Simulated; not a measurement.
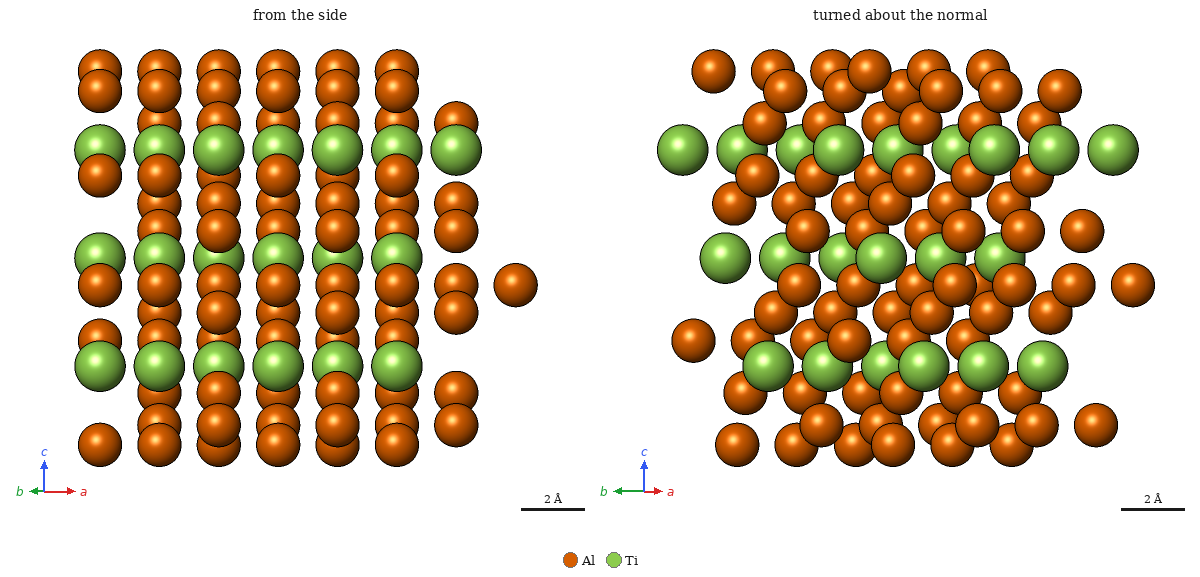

A spheres-only picture of a periodic slab, seen from the side and turned about the normal. The surface normal points up in side views; the vacuum is left out. 3×2 cells are drawn in the plane, with atoms at the edges repeated.

The cell holds 3 Ti, 12 Al. The slab was cut from bulk TiAl3 (I4/mmm).

Name the terminations.

The top face ends in Al, the bottom face in Al. The two faces are alike.

What is its extent along the surface normal?

About 12 Å from the lowest to the highest atom.

Name the surface by its Miller indices.

(1 0 1).

The model was built from a structure based on an entry of the Materials Project, from which, or from its relaxed cell, a slab was cut. The atoms were relaxed in a fixed cell with DFT r2SCAN, scalar-relativistic, plane waves, PAW.

Cost: the r2SCAN relaxation behind this (15 atoms in its input) needed 27 min of wall time on 2 threads of AMD EPYC (Zen 3), with a peak memory of 2.4 GiB. The host was shared, and the program was a development build.
